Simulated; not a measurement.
Geometry relaxation, with input and output: TiN (part 3 of 3)

The same run, continued: TiN (slab, 24 atoms in the cell); DFT PBE+D3(BJ), scalar-relativistic, plane waves, PAW, no spin polarisation; cutoff 420 eV, 3×3×1 k-mesh, Gaussian smearing of 0.1 eV. The structure derives from an entry of the Crystallography Open Database. The input holds or restrains some coordinates. It belongs to a series of runs on one base structure; here: clean slab, lower planes held.

Geometry of the input (Å; fractional positions):
```
5.9476  0.0000  0.0000
0.0000  5.9476  0.0000
0.0000  0.0000  20.2056
Ti 0.2500  0.2500  0.3959
Ti 0.2500  0.7500  0.3959
Ti 0.7500  0.2500  0.3959
Ti 0.7500  0.7500  0.3959
N  0.5000  0.5000  0.3959
N  0.5000  0.0000  0.3959
N  0.0000  0.5000  0.3959
N  0.0000  0.0000  0.3959
Ti 0.5000  0.5000  0.5000
Ti 0.5000  0.0000  0.5000
Ti 0.0000  0.5000  0.5000
Ti 0.0000  0.0000  0.5000
N  0.7500  0.7500  0.5000
N  0.7500  0.2500  0.5000
N  0.2500  0.7500  0.5000
N  0.2500  0.2500  0.5000
Ti 0.7500  0.7500  0.6041
Ti 0.7500  0.2500  0.6041
Ti 0.2500  0.7500  0.6041
Ti 0.2500  0.2500  0.6041
N  0.0000  0.0000  0.6041
N  0.0000  0.5000  0.6041
N  0.5000  0.0000  0.6041
N  0.5000  0.5000  0.6041
```

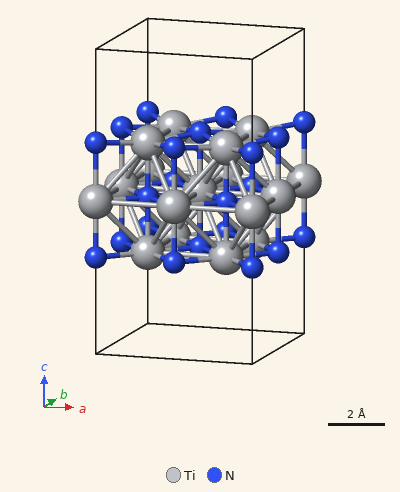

The geometry at step 3 of the log (ball-and-stick view of the cell of the calculation, with the vacuum cut short, seen slightly off an axis).

**Output, continued**
```
  k-point 1: bands = ["-54.2631", "-54.2431", "-54.2245", "-54.2073", "-54.1146", "-54.0920", "-54.0720", "-54.0548", "-53.8632", "-53.8514", "-53.8365", "-53.8182", "-30.7829", "-30.7759", "-30.7452", "-30.7364", "-30.7013", "-30.6921", "-30.6817", "-30.6159", "-30.5946", "-30.5863", "-30.5813", "-30.5727", "-30.5625", "-30.5200", "-30.5133", "-30.4511", "-30.4348", "-30.3868", "-30.3443", "-30.3418", "-30.3080", "-30.2910", "-30.2491", "-30.2429", "-30.2243", "-30.2135", "-30.1954", "-30.1732", "-30.1174", "-30.1137", "-30.0861", "-30.0500", "-30.0444", "-30.0354", "-30.0334", "-30.0331", "-12.9100", "-12.1392", "-12.1362", "-11.8204", "-11.7103", "-11.4894", "-11.2915", "-11.1192", "-10.9798", "-10.8826", "-10.8125", "-10.5672", "-3.7417", "-3.4692", "-3.3318", "-3.1080", "-2.7726", "-2.6221", "-2.4622", "-2.4443", "-2.1135", "-2.0713", "-1.8605", "-1.8115", "-1.7202", "-1.6554", "-1.5911", "-1.3364", "-1.1511", "-1.1292", "-1.0867", "-1.0789", "-1.0015", "-0.9376", "-0.8309", "-0.8200", "-0.7321", "-0.6622", "-0.6356", "-0.6035", "-0.5285", "-0.4405", "-0.2170", "-0.2128", "-0.0213", "0.1868", "0.2926", "0.5764", "2.0532", "2.3743", "2.7331", "3.0720", "3.2787", "3.6210", "3.6940", "3.7655", "3.9388", "4.0082", "4.0682", "4.1037", "4.2179", "4.3028", "4.3309", "4.4475", "4.5178", "4.7429", "4.9334", "5.1131", "5.1607", "5.1881", "5.2086", "5.2673", "5.2859", "5.5417", "5.6001", "5.6079", "5.6778", "5.7872"]
  k-point 2: bands = ["-54.2534", "-54.2342", "-54.2342", "-54.2163", "-54.1040", "-54.0827", "-54.0827", "-54.0642", "-53.8564", "-53.8431", "-53.8431", "-53.8265", "-30.7490", "-30.7490", "-30.7352", "-30.7071", "-30.6586", "-30.6586", "-30.6099", "-30.5969", "-30.5956", "-30.5712", "-30.5712", "-30.5580", "-30.5103", "-30.5103", "-30.4632", "-30.4579", "-30.4510", "-30.4371", "-30.4028", "-30.4028", "-30.3274", "-30.3098", "-30.2939", "-30.2939", "-30.2237", "-30.2188", "-30.1957", "-30.1957", "-30.1188", "-30.1085", "-30.1085", "-30.1008", "-30.0630", "-30.0360", "-30.0360", "-30.0290", "-12.6591", "-12.1215", "-12.1196", "-12.1196", "-11.5215", "-11.2758", "-11.2406", "-11.1537", "-11.1537", "-10.8520", "-10.8165", "-10.8165", "-3.2916", "-3.2916", "-3.0490", "-2.9725", "-2.9725", "-2.5260", "-2.5193", "-2.2422", "-2.2154", "-2.2154", "-2.1217", "-1.6433", "-1.6433", "-1.5505", "-1.5505", "-1.5420", "-1.4024", "-1.3225", "-1.1603", "-1.0105", "-1.0105", "-0.9773", "-0.9175", "-0.9175", "-0.8679", "-0.7465", "-0.5417", "-0.5043", "-0.5043", "-0.3083", "-0.2618", "-0.2618", "-0.2609", "-0.1811", "0.0881", "0.3360", "1.9845", "2.8518", "2.8518", "2.9327", "3.4469", "3.6552", "3.9509", "4.0530", "4.2955", "4.2993", "4.2993", "4.4634", "4.4707", "4.5491", "4.7175", "4.7175", "4.7969", "4.7969", "4.9049", "4.9049", "5.1015", "5.1085", "5.1085", "5.2532", "5.3216", "5.3465", "5.3465", "5.5665", "5.5665", "5.6208"]
--- Relaxed structure (5 steps of the walk, 5 accepted, 0 SCFs on fresh bases) ---
  F+E_penalty+E_count = -34646.95674461 eV   max|allowed force component| = 9.299e-3 eV/Å
  atoms:
    - { symbol: Ti, position: [0.25, 0.25, 0.3959293803000001] }
    - { symbol: Ti, position: [0.25, 0.75, 0.3959293803000001] }
    - { symbol: Ti, position: [0.75, 0.25, 0.3959293803000001] }
    - { symbol: Ti, position: [0.75, 0.75, 0.3959293803000001] }
    - { symbol: N, position: [0.5, 0.5, 0.3959293803000001] }
    - { symbol: N, position: [0.5, 0.0, 0.3959293803000001] }
    - { symbol: N, position: [0.0, 0.5, 0.3959293803000001] }
    - { symbol: N, position: [0.0, 0.0, 0.3959293803000001] }
    - { symbol: Ti, position: [0.5, 0.5, 0.49796276260157624] }
    - { symbol: Ti, position: [0.5, 9.259045327903935e-35, 0.49796276260157624] }
    - { symbol: Ti, position: [-1.3446733084859948e-18, 0.5, 0.49796276260157624] }
    - { symbol: Ti, position: [-1.3446733084859952e-18, 1.6671341177837962e-34, 0.49796276260157624] }
    - { symbol: N, position: [0.75, 0.75, 0.4967295185939806] }
    - { symbol: N, position: [0.75, 0.25, 0.4967295185939806] }
    - { symbol: N, position: [0.25, 0.75, 0.4967295185939806] }
    - { symbol: N, position: [0.25, 0.25, 0.4967295185939806] }
    - { symbol: Ti, position: [0.75, 0.75, 0.5960735995963932] }
    - { symbol: Ti, position: [0.75, 0.25, 0.5960735995963932] }
    - { symbol: Ti, position: [0.25, 0.75, 0.5960735995963932] }
    - { symbol: Ti, position: [0.25, 0.25, 0.5960735995963932] }
    - { symbol: N, position: [9.613047331405695e-19, 3.407632255925301e-34, 0.6055270373601686] }
    - { symbol: N, position: [9.613047331405691e-19, 0.5, 0.6055270373601686] }
    - { symbol: N, position: [0.5, 3.0014422380396243e-34, 0.6055270373601686] }
    - { symbol: N, position: [0.5, 0.5, 0.6055270373601686] }
```

**Trajectory as extended XYZ (Å, eV, eV/Å), 5 frames, from step=1 to step=5**
```
24
Lattice="5.9476 0.0000 0.0000 0.0000 5.9476 0.0000 0.0000 0.0000 20.2056" Properties=species:S:1:pos:R:3:forces:R:3 step=1 energy=-34646.26160
Ti    1.4869    1.4869    8.0000    0.0000   0.0000   1.7466
Ti    1.4869    4.4607    8.0000    0.0000   0.0000   1.7466
Ti    4.4607    1.4869    8.0000    0.0000   0.0000   1.7466
Ti    4.4607    4.4607    8.0000    0.0000   0.0000   1.7466
N     2.9738    2.9738    8.0000    0.0000   0.0000  -1.1482
N     2.9738    0.0000    8.0000    0.0000   0.0000  -1.1482
N     0.0000    2.9738    8.0000    0.0000   0.0000  -1.1482
N     0.0000    0.0000    8.0000    0.0000   0.0000  -1.1482
Ti    2.9738    2.9738   10.1028    0.0000   0.0000   0.0000
Ti    2.9738    0.0000   10.1028    0.0000   0.0000   0.0000
Ti    0.0000    2.9738   10.1028    0.0000   0.0000   0.0000
Ti    0.0000    0.0000   10.1028    0.0000   0.0000   0.0000
N     4.4607    4.4607   10.1028    0.0000   0.0000   0.0000
N     4.4607    1.4869   10.1028    0.0000   0.0000   0.0000
N     1.4869    4.4607   10.1028    0.0000   0.0000   0.0000
N     1.4869    1.4869   10.1028    0.0000   0.0000   0.0000
Ti    4.4607    4.4607   12.2056    0.0000   0.0000  -1.7466
Ti    4.4607    1.4869   12.2056    0.0000   0.0000  -1.7466
Ti    1.4869    4.4607   12.2056    0.0000   0.0000  -1.7466
Ti    1.4869    1.4869   12.2056    0.0000   0.0000  -1.7466
N     0.0000    0.0000   12.2056    0.0000   0.0000   1.1481
N     0.0000    2.9738   12.2056    0.0000   0.0000   1.1481
N     2.9738    0.0000   12.2056    0.0000   0.0000   1.1481
N     2.9738    2.9738   12.2056    0.0000   0.0000   1.1481
24
Lattice="5.9476 0.0000 0.0000 0.0000 5.9476 0.0000 0.0000 0.0000 20.2056" Properties=species:S:1:pos:R:3:forces:R:3 step=2 energy=-34646.86295
Ti    1.4869    1.4869    8.0000    0.0000   0.0000   1.8817
Ti    1.4869    4.4607    8.0000    0.0000   0.0000   1.8817
Ti    4.4607    1.4869    8.0000    0.0000   0.0000   1.8817
Ti    4.4607    4.4607    8.0000    0.0000   0.0000   1.8817
N     2.9738    2.9738    8.0000    0.0000   0.0000  -1.4235
N     2.9738    0.0000    8.0000    0.0000   0.0000  -1.4235
N     0.0000    2.9738    8.0000    0.0000   0.0000  -1.4235
N     0.0000    0.0000    8.0000    0.0000   0.0000  -1.4235
Ti    2.9738    2.9738   10.1019    0.0000   0.0000  -0.4032
Ti    2.9738    0.0000   10.1019    0.0000   0.0000  -0.4032
Ti    0.0000    2.9738   10.1019    0.0000   0.0000  -0.4032
Ti    0.0000    0.0000   10.1019    0.0000   0.0000  -0.4032
N     4.4607    4.4607   10.0603    0.0000   0.0000   0.0946
N     4.4607    1.4869   10.0603    0.0000   0.0000   0.0946
N     1.4869    4.4607   10.0603    0.0000   0.0000   0.0946
N     1.4869    1.4869   10.0603    0.0000   0.0000   0.0946
Ti    4.4607    4.4607   12.0990    0.0000   0.0000  -0.5667
Ti    4.4607    1.4869   12.0990    0.0000   0.0000  -0.5667
Ti    1.4869    4.4607   12.0990    0.0000   0.0000  -0.5667
Ti    1.4869    1.4869   12.0990    0.0000   0.0000  -0.5667
N     0.0000    0.0000   12.2320    0.0000   0.0000   0.4155
N     0.0000    2.9738   12.2320    0.0000   0.0000   0.4155
N     2.9738    0.0000   12.2320    0.0000   0.0000   0.4155
N     2.9738    2.9738   12.2320    0.0000   0.0000   0.4155
24
Lattice="5.9476 0.0000 0.0000 0.0000 5.9476 0.0000 0.0000 0.0000 20.2056" Properties=species:S:1:pos:R:3:forces:R:3 step=3 energy=-34646.95142
Ti    1.4869    1.4869    8.0000    0.0000   0.0000   1.6798
Ti    1.4869    4.4607    8.0000    0.0000   0.0000   1.6798
Ti    4.4607    1.4869    8.0000    0.0000   0.0000   1.6798
Ti    4.4607    4.4607    8.0000    0.0000   0.0000   1.6798
N     2.9738    2.9738    8.0000    0.0000   0.0000  -1.8110
N     2.9738    0.0000    8.0000    0.0000   0.0000  -1.8110
N     0.0000    2.9738    8.0000    0.0000   0.0000  -1.8110
N     0.0000    0.0000    8.0000    0.0000   0.0000  -1.8110
Ti    2.9738    2.9738   10.0576    0.0000   0.0000  -0.0448
Ti    2.9738    0.0000   10.0576    0.0000   0.0000  -0.0448
Ti    0.0000    2.9738   10.0576    0.0000   0.0000  -0.0448
Ti    0.0000    0.0000   10.0576    0.0000   0.0000  -0.0448
N     4.4607    4.4607   10.0257    0.0000   0.0000   0.0321
N     4.4607    1.4869   10.0257    0.0000   0.0000   0.0321
N     1.4869    4.4607   10.0257    0.0000   0.0000   0.0321
N     1.4869    1.4869   10.0257    0.0000   0.0000   0.0321
Ti    4.4607    4.4607   12.0264    0.0000   0.0000   0.1288
Ti    4.4607    1.4869   12.0264    0.0000   0.0000   0.1288
Ti    1.4869    4.4607   12.0264    0.0000   0.0000   0.1288
Ti    1.4869    1.4869   12.0264    0.0000   0.0000   0.1288
N     0.0000    0.0000   12.2225    0.0000   0.0000   0.0151
N     0.0000    2.9738   12.2225    0.0000   0.0000   0.0151
N     2.9738    0.0000   12.2225    0.0000   0.0000   0.0151
N     2.9738    2.9738   12.2225    0.0000   0.0000   0.0151
24
Lattice="5.9476 0.0000 0.0000 0.0000 5.9476 0.0000 0.0000 0.0000 20.2056" Properties=species:S:1:pos:R:3:forces:R:3 step=4 energy=-34646.95648
Ti    1.4869    1.4869    8.0000    0.0000   0.0000   1.7346
Ti    1.4869    4.4607    8.0000    0.0000   0.0000   1.7346
Ti    4.4607    1.4869    8.0000    0.0000   0.0000   1.7346
Ti    4.4607    4.4607    8.0000    0.0000   0.0000   1.7346
N     2.9738    2.9738    8.0000    0.0000   0.0000  -1.7318
N     2.9738    0.0000    8.0000    0.0000   0.0000  -1.7318
N     0.0000    2.9738    8.0000    0.0000   0.0000  -1.7318
N     0.0000    0.0000    8.0000    0.0000   0.0000  -1.7318
Ti    2.9738    2.9738   10.0631    0.0000   0.0000  -0.0274
Ti    2.9738    0.0000   10.0631    0.0000   0.0000  -0.0274
Ti    0.0000    2.9738   10.0631    0.0000   0.0000  -0.0274
Ti    0.0000    0.0000   10.0631    0.0000   0.0000  -0.0274
N     4.4607    4.4607   10.0351    0.0000   0.0000   0.0343
N     4.4607    1.4869   10.0351    0.0000   0.0000   0.0343
N     1.4869    4.4607   10.0351    0.0000   0.0000   0.0343
N     1.4869    1.4869   10.0351    0.0000   0.0000   0.0343
Ti    4.4607    4.4607   12.0437    0.0000   0.0000   0.0006
Ti    4.4607    1.4869   12.0437    0.0000   0.0000   0.0006
Ti    1.4869    4.4607   12.0437    0.0000   0.0000   0.0006
Ti    1.4869    1.4869   12.0437    0.0000   0.0000   0.0006
N     0.0000    0.0000   12.2361    0.0000   0.0000  -0.0102
N     0.0000    2.9738   12.2361    0.0000   0.0000  -0.0102
N     2.9738    0.0000   12.2361    0.0000   0.0000  -0.0102
N     2.9738    2.9738   12.2361    0.0000   0.0000  -0.0102
24
Lattice="5.9476 0.0000 0.0000 0.0000 5.9476 0.0000 0.0000 0.0000 20.2056" Properties=species:S:1:pos:R:3:forces:R:3 step=5 energy=-34646.95675
Ti    1.4869    1.4869    8.0000    0.0000   0.0000   1.7318
Ti    1.4869    4.4607    8.0000    0.0000   0.0000   1.7318
Ti    4.4607    1.4869    8.0000    0.0000   0.0000   1.7318
Ti    4.4607    4.4607    8.0000    0.0000   0.0000   1.7318
N     2.9738    2.9738    8.0000    0.0000   0.0000  -1.7333
N     2.9738    0.0000    8.0000    0.0000   0.0000  -1.7333
N     0.0000    2.9738    8.0000    0.0000   0.0000  -1.7333
N     0.0000    0.0000    8.0000    0.0000   0.0000  -1.7333
Ti    2.9738    2.9738   10.0616    0.0000   0.0000  -0.0041
Ti    2.9738    0.0000   10.0616    0.0000   0.0000  -0.0041
Ti    0.0000    2.9738   10.0616    0.0000   0.0000  -0.0041
Ti    0.0000    0.0000   10.0616    0.0000   0.0000  -0.0041
N     4.4607    4.4607   10.0367    0.0000   0.0000   0.0093
N     4.4607    1.4869   10.0367    0.0000   0.0000   0.0093
N     1.4869    4.4607   10.0367    0.0000   0.0000   0.0093
N     1.4869    1.4869   10.0367    0.0000   0.0000   0.0093
Ti    4.4607    4.4607   12.0440    0.0000   0.0000  -0.0015
Ti    4.4607    1.4869   12.0440    0.0000   0.0000  -0.0015
Ti    1.4869    4.4607   12.0440    0.0000   0.0000  -0.0015
Ti    1.4869    1.4869   12.0440    0.0000   0.0000  -0.0015
N     0.0000    0.0000   12.2351    0.0000   0.0000  -0.0022
N     0.0000    2.9738   12.2351    0.0000   0.0000  -0.0022
N     2.9738    0.0000   12.2351    0.0000   0.0000  -0.0022
N     2.9738    2.9738   12.2351    0.0000   0.0000  -0.0022
```

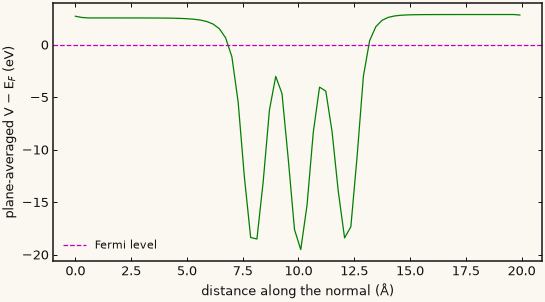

Plane average of the electrostatic potential energy of an electron across the cell, from the Fermi level. The vacuum level lies 2.88 eV above the Fermi level on the upper side and 2.56 eV on the lower.

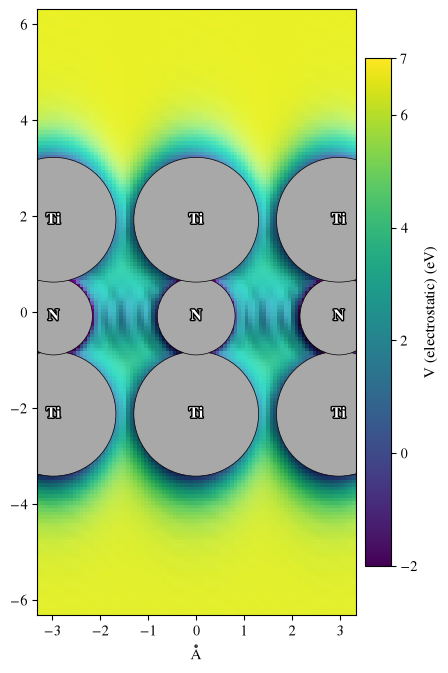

Electrostatic potential energy of an electron on the (100) plane of the calculation cell, a cut from vacuum to vacuum. Grey discs, where drawn, cover atomic cores. The fields are those of the smooth PAW valence density.

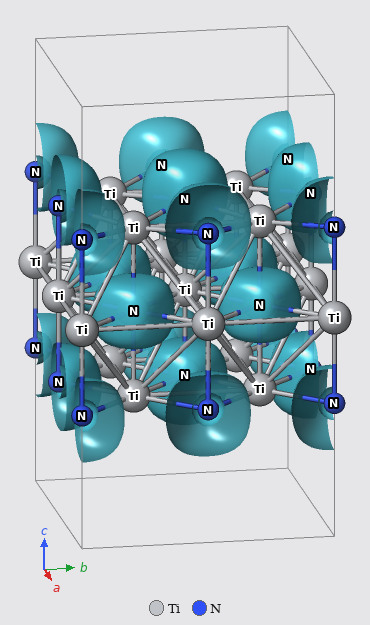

Isosurface of the electron localisation function at 0.6 (cyan), seen slightly off an axis. Core shells and regions of very low density are left out. Sticks mark near contacts. Profiles from the grid: Ti–N (2.01 Å): the ELF is about 0.20 at the midpoint. Ti–Ti (2.89 Å): the ELF is about 0.20 at the midpoint.

**Key numbers**

| quantity | value |
| --- | --- |
| outcome | converged under the restraints of the input |
| electrons treated | 204 |
| free energy | −34646.9567 eV |
| vacuum level above the Fermi level, top face | 2.88 eV |
| vacuum level above the Fermi level, bottom face | 2.56 eV |
| Fermi energy | 3.671 eV |
| gap on the k-point mesh | 0.04 eV |
| final volume | 714.76 Å³ |
| vacuum level above the Fermi level (upper face) | 2.88 eV |
| largest force (length of the vector) at the end, held atoms and coordinates included | 1.733 eV/Å |
| wall time | 29 s (CPU time 3.7 min) |
| peak memory | 1.5 GiB |

**Notes**

The program warns: the exchange-correlation potential is rough where the density is thin.
